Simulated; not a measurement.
The calculation's input:

```
crystal:
  lattice:
    - [4.3113997005, 0.0, 0.0]
    - [-2.1556998503, 3.7337816665, 0.0]
    - [0.0, 0.0, 7.08878558]
  atoms:
    - { symbol: In, position: [0.66666667, 0.33333333, 0.50058814] }
    - { symbol: In, position: [0.33333333, 0.66666667, 0.00058814] }
    - { symbol: As, position: [0.66666667, 0.33333333, 0.87491186] }
    - { symbol: As, position: [0.33333333, 0.66666667, 0.37491186] }
basis:
  ecutwfc: 420
kpoints:
  mp_grid: { grid: [12, 12, 6] }
hamiltonian:
  xc: pbesol
scf:
  occupations: { method: gaussian, width: 0.1 }
output:
  forces: true
  stress: true
  eigenvalues: true
  write_density: true
  write_potential: true
  elf: true
  volumetric_format: npy
relax:
  adjacent_minimum: "off"
  f_tol: 0.005
  max_steps: 80
  cell: { stress_tol: 0.05 }
```

Launched as:

```sh
dft run input.yaml --threads 4 --pin off --max-ram 10240MiB --backend cpu --events-out ev --progress --plain --runs-dir out
```

Below, planes, directions and counts refer to the conventional cell (a = 4.29 Å, b = 4.29 Å, c = 7.06 Å, α = 90.00°, β = 90.00°, γ = 120.00°).

The fields are those of the relaxed geometry.

Space group P6₃mc; a cell that goes back to a database of computed crystals (as listed there, or changed since), not necessarily the ambient phase.

Computed with DFT PBEsol, scalar-relativistic, plane waves, PAW.

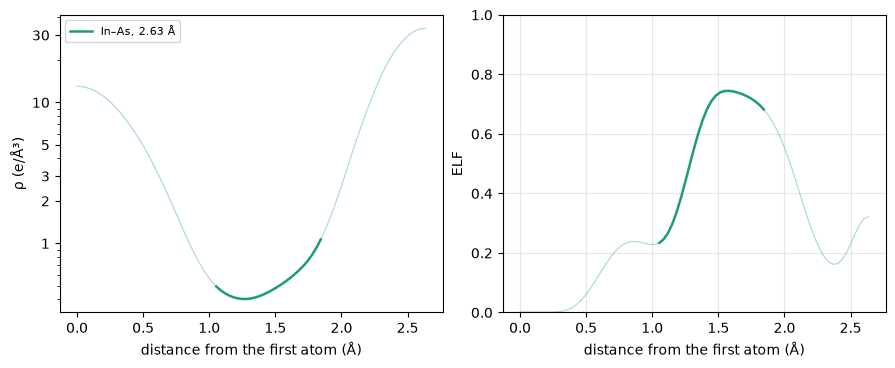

InAs. Valence electron density and electron localisation function along straight lines between neighbouring atoms. Thin, pale parts lie inside the atomic spheres.

In a PAW calculation such maps are meaningful between the atoms, not at the nuclei.

Question: What can be read from the curves?

Answer: In–As (2.63 Å): ρ at the midpoint is about 0.41 e/Å³; the ELF peaks at about 0.75 between the atoms.
